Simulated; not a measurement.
System: BN, space group F-43m (No. 216).

Starting cell:
```yaml
crystal:
  lattice:
    - [1.80481, -1.80481, 0.00000]
    - [1.80481, 0.00000, -1.80481]
    - [7.21926, 7.21926, 7.21926]
  atoms:
    - { symbol: B, position: [0.00000, 0.00000, 0.39580] }
    - { symbol: B, position: [0.33333, 0.33333, 0.22913] }
    - { symbol: B, position: [0.66667, 0.66667, 0.56247] }
    - { symbol: B, position: [0.00000, 0.00000, 0.89580] }
    - { symbol: B, position: [0.33333, 0.33333, 0.72913] }
    - { symbol: B, position: [0.66667, 0.66667, 0.06247] }
    - { symbol: N, position: [0.66667, 0.66667, 0.43747] }
    - { symbol: N, position: [0.00000, 0.00000, 0.27080] }
    - { symbol: N, position: [0.33333, 0.33333, 0.60413] }
    - { symbol: N, position: [0.66667, 0.66667, 0.93747] }
    - { symbol: N, position: [0.00000, 0.00000, 0.77080] }
    - { symbol: N, position: [0.33333, 0.33333, 0.10413] }
```

Method: rigid slide of a crystal across a plane by tilting cell vector c, one fault a cell, unrelaxed, by plane-wave density functional theory with PAW datasets, free energies less that of the undisturbed cell; scalar-relativistic. Level: r2SCAN, no spin polarisation.

- wave cutoff: 500 eV
- k mesh: 10×10×2
- occupations: Gaussian
- smearing width: 0.05 eV
- k shift: (0, 0, 0) (mesh steps)
- start: relaxed
- height of the cut: 0 (fraction of cell vector c)
- slip vector: (1, 1) (multiples of cell vectors a and b)

Describe the result: the fault energy, shear traction and gap on the k mesh against slip. The slip takes the values 0.0000, 0.0833, 0.1667, 0.2500, 0.3333, 0.4167, 0.5000, 0.5833, 0.6667, 0.7500, 0.8333, 0.9167.

The highest fault energy among the points, a lower bound to the barrier to rigid slip along this vector, is 12400 mJ/m² at slip 0.333; a local minimum of 7680 mJ/m² at slip 0.583 lies on this line, which needn't make it a metastable fault. The shear traction goes from 0 GPa at slip 0.0000 to −61 GPa at 0.9167, not monotonically, with a high of 128 GPa at 0.1667 and a low of −90 GPa at 0.8333. The gap on the k mesh stays open and runs from 5.003 eV at slip 0.0000 to 4.431 eV at 0.9167, with its least value, 2.058 eV, at 0.3333. The spacing at cut is 1.56 Å.

```json
{"slip (fraction of the slip vector)": "0.0000", "fault energy (mJ/m²)": "0.0", "shear traction (GPa)": "0", "gap on the k mesh (eV)": "5.003"}
{"slip (fraction of the slip vector)": "0.0833", "fault energy (mJ/m²)": "1318.2", "shear traction (GPa)": "72", "gap on the k mesh (eV)": "4.520"}
{"slip (fraction of the slip vector)": "0.1667", "fault energy (mJ/m²)": "5129.9", "shear traction (GPa)": "128", "gap on the k mesh (eV)": "3.793"}
{"slip (fraction of the slip vector)": "0.2500", "fault energy (mJ/m²)": "9948.7", "shear traction (GPa)": "118", "gap on the k mesh (eV)": "2.745"}
{"slip (fraction of the slip vector)": "0.3333", "fault energy (mJ/m²)": "12383.3", "shear traction (GPa)": "0", "gap on the k mesh (eV)": "2.058"}
{"slip (fraction of the slip vector)": "0.4167", "fault energy (mJ/m²)": "10648.0", "shear traction (GPa)": "-70", "gap on the k mesh (eV)": "2.603"}
{"slip (fraction of the slip vector)": "0.5000", "fault energy (mJ/m²)": "8415.6", "shear traction (GPa)": "-43", "gap on the k mesh (eV)": "3.344"}
{"slip (fraction of the slip vector)": "0.5833", "fault energy (mJ/m²)": "7683.5", "shear traction (GPa)": "0", "gap on the k mesh (eV)": "3.088"}
{"slip (fraction of the slip vector)": "0.6667", "fault energy (mJ/m²)": "7895.5", "shear traction (GPa)": "0", "gap on the k mesh (eV)": "3.037"}
{"slip (fraction of the slip vector)": "0.7500", "fault energy (mJ/m²)": "6971.0", "shear traction (GPa)": "-55", "gap on the k mesh (eV)": "3.050"}
{"slip (fraction of the slip vector)": "0.8333", "fault energy (mJ/m²)": "4110.0", "shear traction (GPa)": "-90", "gap on the k mesh (eV)": "3.475"}
{"slip (fraction of the slip vector)": "0.9167", "fault energy (mJ/m²)": "1180.1", "shear traction (GPa)": "-61", "gap on the k mesh (eV)": "4.431"}
```

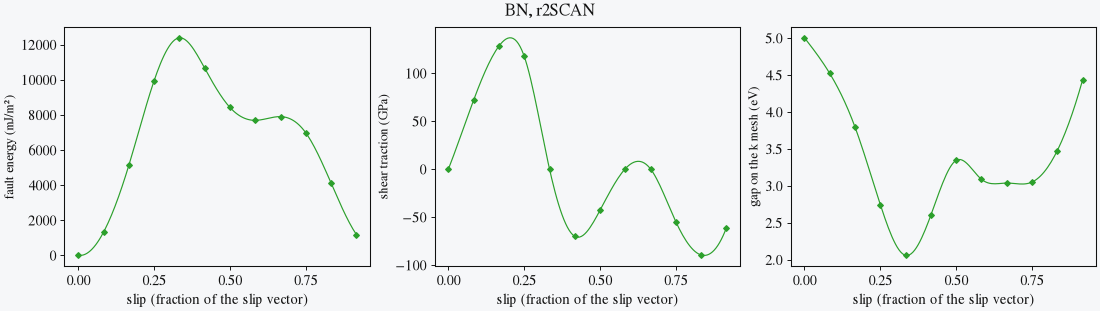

Time and hardware: 12 of the runs behind this (r2SCAN single point; inputs of 12 atoms) took 6.9 to 24 s of wall time each (median 18 s), on 2 threads of Arm Neoverse V2. Launch command: `dft run input.yaml --threads 2 --pin off --max-ram 5120MiB --backend cpu --events-out ev --progress --plain --runs-dir out`. The hosts were shared, and the program was a development build.
